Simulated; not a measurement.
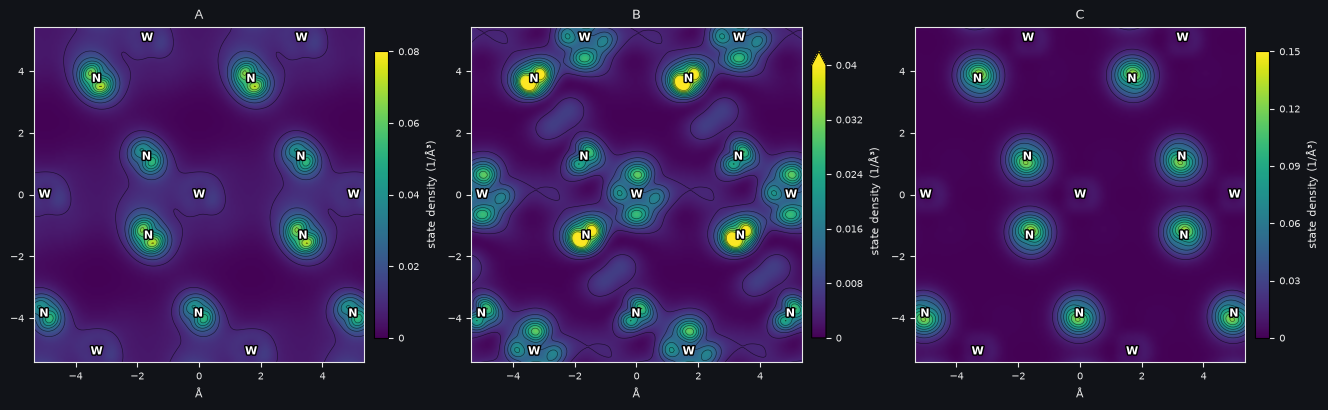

W₂N₃: densities of the states in three energy windows, on the (010) plane of the conventional cell.

Space group Cm; the calculation finds a residual pressure of about 3 GPa at this fixed cell. Spin-orbit coupling, left out here, splits and shifts the levels of such heavy elements, by tenths of an eV up to several eV. The cell comes from a database of computed structures, not from a measurement.

Method: DFT PBE, scalar-relativistic, plane waves, PAW.

In a PAW calculation such maps are meaningful between the atoms, not at the nuclei.

```xyz
20
Lattice="5.0034 0.0000 0.0000 0.0000 8.6117 0.0000 -1.6847 0.0000 5.0805" Properties=species:S:1:pos:R:3 pbc="T T T"
W     1.6751    2.8545    0.0461
W     4.1767    7.1604    0.0461
W    -0.0446    0.0000    5.0007
W     2.4571    4.3058    5.0007
W     1.6751    5.7572    0.0461
W     4.1767    1.4513    0.0461
W    -0.8376    4.3058    2.6489
W     1.6641    0.0000    2.6489
N     0.7690    4.3058    3.8097
N     3.2707    0.0000    3.8097
N     0.8503    1.4338    3.7958
N     3.3520    5.7397    3.7958
N     0.8503    7.1778    3.7958
N     3.3520    2.8720    3.7958
N    -0.0333    5.6678    1.2730
N     2.4684    1.3619    1.2730
N     0.0559    0.0000    1.2850
N     2.5575    4.3058    1.2850
N    -0.0333    2.9439    1.2730
N     2.4684    7.2497    1.2730
```

The windows, about the Fermi level, are −18.0 to −14.6 eV, −9.2 to −6.1 eV and 0.0 to +1.2 eV. Which panel shows which?

Answer. Panel A: −9.2 to −6.1 eV, the lower third of the occupied valence band, mainly N 2p (55 %) and W 5d (40 %).
Panel B: 0.0 to +1.2 eV, the empty states just over the Fermi level, mainly W 5d (75 %) and N 2p (25 %).
Panel C: −18.0 to −14.6 eV, a separate group of bands (semicore or deep states), mainly N 2s (70 %), W 5d (20 %) and W 6s (10 %).
The characters are Löwdin shares on a minimal set of atomic orbitals.

Time and hardware: of two timed runs behind this (inputs of 10 atoms), the shorter took 22 s of wall time and the longer 1.7 min, on 2 threads of AMD EPYC 7R43 (Zen 3). Launch command: `dft run input.yaml --threads 2 --pin off --max-ram 4096MiB --backend cpu --events-out ev --progress --plain --runs-dir out`. The hosts were shared with other jobs. The program was a development build.
